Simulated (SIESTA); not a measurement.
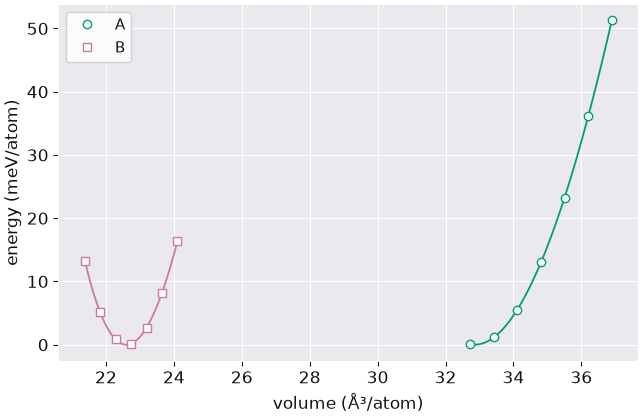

The figure compares two calculations of the energy against volume, each curve from its own zero. The first is for SnS, space group F-43m (No. 216).

The cell holds 2 atoms.

How it was computed, with SIESTA 5.4.2: DFT in numerical atomic orbitals with pseudopotentials, no spin polarisation; energies at scaled volumes of the given cell, shape and fractions fixed, counted from the fit's minimum, third-order Birch-Murnaghan fit. Level: LDA.

- k mesh: 7×7×7
- occupations: Fermi–Dirac
- smearing width: 0.05 eV
- potentials: PseudoDojo 0.4 standard, converted to PSML, two zetas on semicore shells
- program settings: basis DZP, mesh cutoff 500 Ry

In the second, Sn is replaced by Mg on all its sites, which gives MgS in the same structure. The second calculation uses k mesh 8×8×8.

Which of A and B is the second calculation, and what did the change do?

B. The equilibrium volume falls from 32.86 to 22.60 Å³/atom (−31 %) and the bulk modulus rises from 38.8 to 58.4 GPa (+51 %).

For both, limits of the calculation: mulliken charges of long orbitals.

V0 and the bulk modulus come from third-order Birch–Murnaghan fits.

Time and hardware: two timed runs behind this (LDA equation of state; inputs of 2 atoms) took 2.2 min of wall time each, on one thread of Arm Neoverse V1. The hosts were shared with other jobs, which can slow a run.
